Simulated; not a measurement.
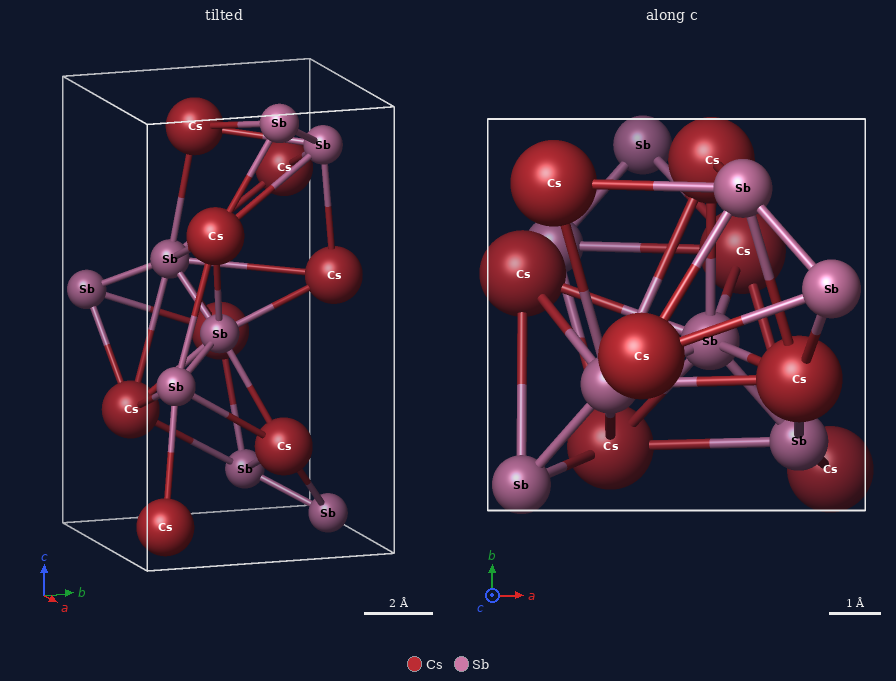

This ball-and-stick model is shown slightly off an axis and along the c axis. Thin lines show the conventional unit cell, with boundary atoms drawn in all their periodic places.

CsSb, space group P2_12_12_1 (No. 19), a = 7.450 Å, b = 7.723 Å, c = 13.441 Å, α = 90.00°, β = 90.00°, γ = 90.00°. It goes back to a structure listed in the Materials Project. Earlier steps of the study may have refined or changed the cell and positions. A calculation with the program used it as input.

This one geometry was computed with an electronic-structure code (DFT, plane waves, PAW) at five levels of theory: PBE0, r2SCAN, HSE06, PBE with spin-orbit coupling and PBE. It was relaxed beforehand with r2SCAN.

How does the band gap change with the level of theory?

Answer. PBE with spin-orbit coupling: a gap of 0.54 eV, direct; PBE: a gap of 0.58 eV, direct; r2SCAN: a gap of 0.81 eV, direct; HSE06: a gap of 1.11 eV, direct; PBE0: a gap of 1.77 eV, direct.

Collect the results in a table.

Answer.
| level | cutoff (eV) | k-mesh of the run's cell | gap (eV) | pressure (GPa) |
| --- | --- | --- | --- | --- |
| PBE0 | 420 | 2×2×2 | 1.77 | -0.2 |
| r2SCAN | 500 | 4×4×2 | 0.81 | 0.0 |
| HSE06 | 420 | 2×2×2 | 1.11 | -0.1 |
| PBE with spin-orbit coupling | 420 | 4×4×2 | 0.54 | 0.4 |
| PBE | 420 | 4×4×2 | 0.58 | 0.4 |

Gaps are taken on the k-mesh, the band path or extra points of each run.

Timing: 5 timed runs behind this (inputs of 16 atoms) needed 25 s to 3.7 min of wall time each (median 37 s), on one NVIDIA H100 GPU, with 2 threads of AMD EPYC 7R13 (Zen 3). For example: r2SCAN single point, 25 s; PBE band structure, 37 s; PBE0 single point, 3.5 min; HSE06 single point, 3.7 min. The times give a sense of scale, and aren't a controlled comparison. The hosts were shared with other jobs. The program was a development build.
